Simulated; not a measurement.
# Ti₉PO₂₀ (cell with a defect): what the fields show

Input

```
crystal:
  lattice:
    - [-1.8996000593, -5.6988001778, 4.8488720583]
    - [-5.6988001778, 1.8996000593, -4.8488720583]
    - [5.6988001778, -1.8996000593, -4.8488720583]
  atoms:
    - { symbol: P, position: [0.4, 0.8, 0.6], spin: 0.143 }
    - { symbol: Ti, position: [0.0, 0.0, 0.0] }
    - { symbol: Ti, position: [0.2, 0.4, 0.8] }
    - { symbol: Ti, position: [0.8, 0.6, 0.2] }
    - { symbol: Ti, position: [0.6, 0.2, 0.4] }
    - { symbol: Ti, position: [0.5, 0.25, 0.75] }
    - { symbol: Ti, position: [0.1, 0.45, 0.15] }
    - { symbol: Ti, position: [0.3, 0.85, 0.95] }
    - { symbol: Ti, position: [0.9, 0.05, 0.35] }
    - { symbol: Ti, position: [0.7, 0.65, 0.55] }
    - { symbol: O, position: [0.5, 0.043518464, 0.543518464], spin: 0.143 }
    - { symbol: O, position: [0.1, 0.243518464, 0.943518464] }
    - { symbol: O, position: [0.3, 0.643518464, 0.743518464], spin: 0.143 }
    - { symbol: O, position: [0.9, 0.843518464, 0.143518464] }
    - { symbol: O, position: [0.7, 0.443518464, 0.343518464] }
    - { symbol: O, position: [0.4, 0.593518464, 0.393518464], spin: 0.143 }
    - { symbol: O, position: [1.0, 0.793518464, 0.793518464] }
    - { symbol: O, position: [0.2, 0.193518464, 0.593518464] }
    - { symbol: O, position: [0.8, 0.393518464, 0.993518464] }
    - { symbol: O, position: [0.6, 0.993518464, 0.193518464] }
    - { symbol: O, position: [0.5, 0.456481536, 0.956481536] }
    - { symbol: O, position: [0.1, 0.656481536, 0.356481536], spin: 0.143 }
    - { symbol: O, position: [0.3, 0.056481536, 0.156481536] }
    - { symbol: O, position: [0.9, 0.256481536, 0.556481536] }
    - { symbol: O, position: [0.7, 0.856481536, 0.756481536], spin: 0.143 }
    - { symbol: O, position: [0.8, 0.806481536, 0.406481536] }
    - { symbol: O, position: [0.4, 0.006481536, 0.806481536], spin: 0.143 }
    - { symbol: O, position: [0.6, 0.406481536, 0.606481536] }
    - { symbol: O, position: [0.2, 0.606481536, 0.006481536] }
    - { symbol: O, position: [0.0, 0.206481536, 0.206481536] }
  host:
    lattice:
      - [-1.8996000593, 1.8996000593, 4.8488720583]
      - [1.8996000593, -1.8996000593, 4.8488720583]
      - [1.8996000593, 1.8996000593, -4.8488720583]
    atoms:
      - { symbol: Ti, position: [0.0, 0.0, 0.0] }
      - { symbol: Ti, position: [0.75, 0.25, 0.5] }
      - { symbol: O, position: [0.956481536, 0.456481536, 0.5] }
      - { symbol: O, position: [0.206481536, 0.206481536, 0.0] }
      - { symbol: O, position: [0.543518464, 0.043518464, 0.5] }
      - { symbol: O, position: [0.793518464, 0.793518464, 0.0] }
basis:
  ecutwfc: 420
  xc_grid: 2
kpoints:
  mp_grid: { grid: [2, 2, 2], shift: [0.5, 0.5, 0.5] }
hamiltonian:
  xc: pbe
scf:
  occupations: { method: gaussian, width: 0.02 }
  lower_state_search: "off"
output:
  forces: true
  stress: false
  eigenvalues: true
  populations: true
  charged_corrections:
    defect_position: [0.4, 0.8, 0.6]
    epsilon: [[79.0575, 0.0, 0.0], [0.0, 79.0575, 0.0], [0.0, 0.0, 32.9095]]
  write_density: true
  write_potential: true
  elf: true
  volumetric_format: npy
magnetization:
  spin_polarized: true
relax:
  adjacent_minimum: "off"
  f_tol: 0.03
  max_steps: 40
```

Command:

```sh
dft run input.yaml --threads 8 --pin off --max-ram 16384MiB --backend cpu --events-out ev --progress --plain --runs-dir out
```

The fields are those of the run's last geometry, not of the input's.

Spin-polarised.

Method: DFT PBE, scalar-relativistic, plane waves, PAW.

Core electrons are frozen (PAW), and the valence fields are smoothed inside the atomic spheres.

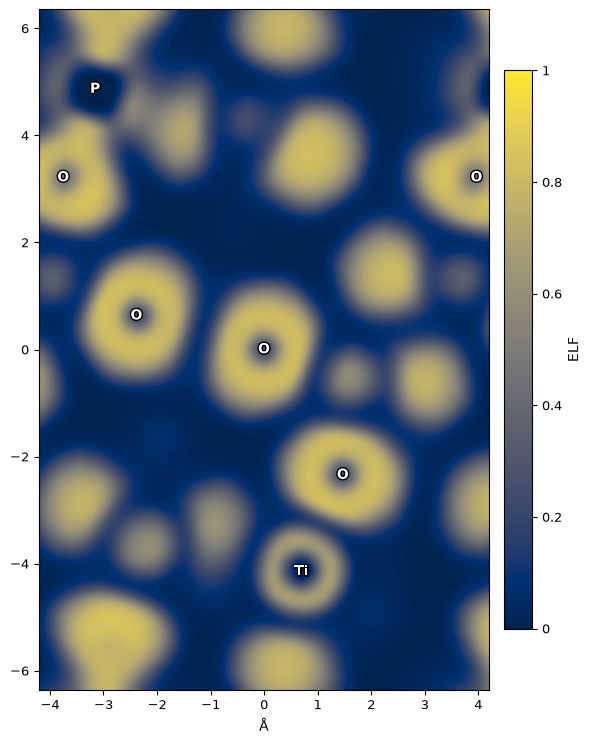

Figure 1. Electron localisation function on the (011) plane of the calculation cell.

What do the fields say about this system?

Answer.
- Atoms in the plane: P, Ti and O.
- Atoms just off the plane (Ti, 0.6 Å away and O, 0.5 Å away) can leave unmarked features too.
- Ti–O (1.96 Å): the ELF peaks at about 0.85 in the valence shell of O, 0.6 Å from its nucleus, and is about 0.20 at the midpoint (no shared electron pair shows on this line).
- The features right at Ti lie inside the PAW spheres, where the map follows smoothed inner orbitals and isn't to be read closely.

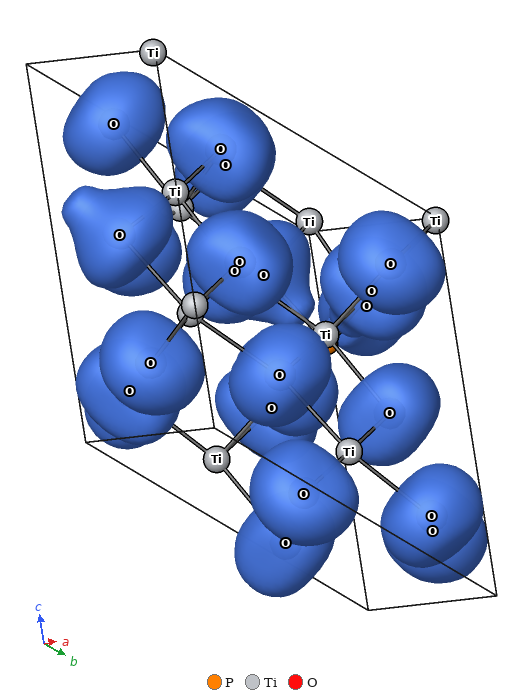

Figure 2. Isosurface of the electron localisation function at 0.6 (blue), seen at an oblique angle. Core shells and regions of very low density are left out. Sticks mark near contacts.

Where are the electrons localised?

Answer. The surface consists of six regions on O in which the atom's valence shell and bonds are merged and 14 regions wrapped around O (the valence shell of each), counted in one cell of 30 atoms. Regions shared between cells count once. Along the contacts the grid gives the following. P–O (1.73 Å): the ELF peaks at about 0.85 between the atoms. Ti–O (1.89 Å): the ELF peaks at about 0.80 in the valence shell of O, 0.6 Å from its nucleus, and is about 0.25 at the midpoint (no shared electron pair shows on this line).

Metal or insulator at this level of theory?

Answer. It has no gap at the Fermi level at this level of theory.

Time and hardware: the PBE relaxation behind this (30 atoms in its input) took 2.2 min of wall time on 8 threads of Arm Neoverse V1, with a peak memory of 1.7 GiB. The machine was shared with other jobs. The program was a development build.
